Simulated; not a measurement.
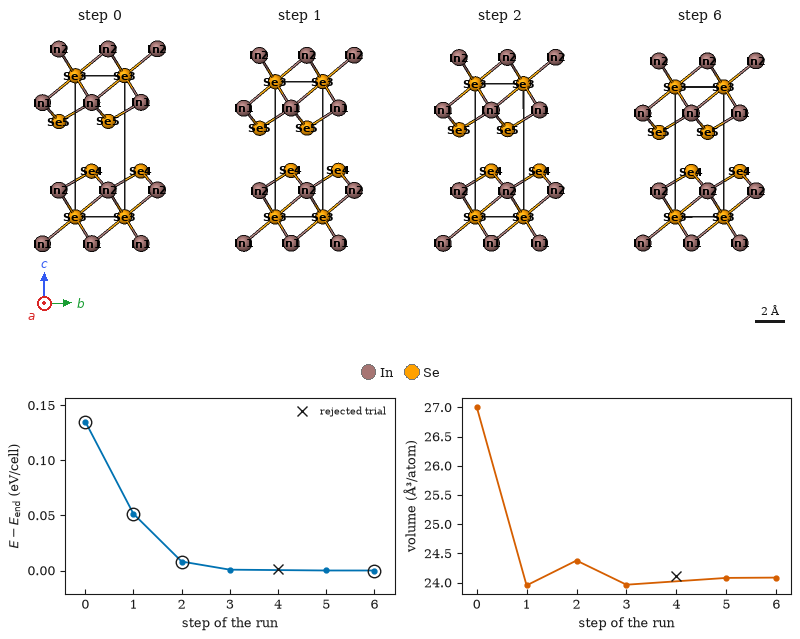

Frames of a relaxation of solid In₂Se₃ (set up in P-1), marked on the history of the run. The picture is a ball-and-stick view of the cell of the calculation, reduced to other axes, seen along the a axis. Lengths and directions refer to the drawn axes.

Case: dispersion relaxed: D3(BJ)+ATM.

Method: DFT PBEsol+D3(BJ)+ATM, scalar-relativistic, plane waves, PAW. (plane-wave cutoff 420 eV; k-point mesh 10 × 10 × 4; occupations gaussian; smearing width 0.01 eV; no spin polarisation; cell and atoms relaxed; force threshold 0.01 eV/Å; at most 60 steps)

Q: What happens along the run?

A: The run was cut off at its time limit before it had confirmed the relaxation, so the last structure need not be the relaxed one. The largest moves relative to the cell, 0.23 Å, are those of Se4 and Se5. Se5 goes along −c. Largest moves by element: Se 0.23 Å, In 0.10 Å. The volume changes by −10.8 %, with a 3.975 → 3.913 Å (−1.6 %), b 3.977 → 3.913 Å (−1.6 %), c 9.864 → 9.082 Å (−7.9 %). Near-neighbour distances that change, for instance: In1–Se3 2.958 → 2.903 Å, In1–Se5 2.649 → 2.631 Å. Within 0.06 Å the space group is P-3m1 at the start and P-3m1 at the end; at a tighter tolerance small leftover displacements or strains of the cell lower it. Over 5 accepted moves (6 points after the start) the energy falls by 0.135 eV per cell of the calculation. Largest force component: 0.12 eV/Å at the start, 0.0017 eV/Å at the end. Pressure: −2.67 GPa at the start and 0.00 GPa at the end. The line search rejected the trial step at point 4 of the run, counted from 0. The run took 8.8 min on 1 thread of Intel(R) Xeon(R) Processor @ 2.70GHz (shared host), peak memory 1 GiB. From step 0 to 1: Se atoms move most (0.19 Å), volume −11.3 %, energy −83.8 meV per cell of the calculation. From step 1 to 2: In atoms move most (0.03 Å), volume +1.8 %, energy −43.3 meV per cell of the calculation. From step 2 to 6: Se atoms move most (0.04 Å), volume −1.2 %, energy −8.1 meV per cell of the calculation.

```json
{"step": "0", "E − E(0), meV/atom": "0.00", "largest force component, eV/Å": "0.1249", "pressure, GPa": "-2.67", "volume, Å³/atom": "27.011", "note": ""}
{"step": "1", "E − E(0), meV/atom": "-16.75", "largest force component, eV/Å": "0.1203", "pressure, GPa": "1.42", "volume, Å³/atom": "23.952", "note": ""}
{"step": "2", "E − E(0), meV/atom": "-25.41", "largest force component, eV/Å": "0.0468", "pressure, GPa": "-0.08", "volume, Å³/atom": "24.378", "note": ""}
{"step": "3", "E − E(0), meV/atom": "-26.89", "largest force component, eV/Å": "0.0424", "pressure, GPa": "0.12", "volume, Å³/atom": "23.964", "note": ""}
{"step": "4", "E − E(0), meV/atom": "-26.73", "largest force component, eV/Å": "0.1024", "pressure, GPa": "0.30", "volume, Å³/atom": "24.109", "note": "rejected"}
{"step": "5", "E − E(0), meV/atom": "-27.04", "largest force component, eV/Å": "0.0120", "pressure, GPa": "0.01", "volume, Å³/atom": "24.081", "note": ""}
{"step": "6", "E − E(0), meV/atom": "-27.04", "largest force component, eV/Å": "0.0017", "pressure, GPa": "0.00", "volume, Å³/atom": "24.086", "note": ""}
```
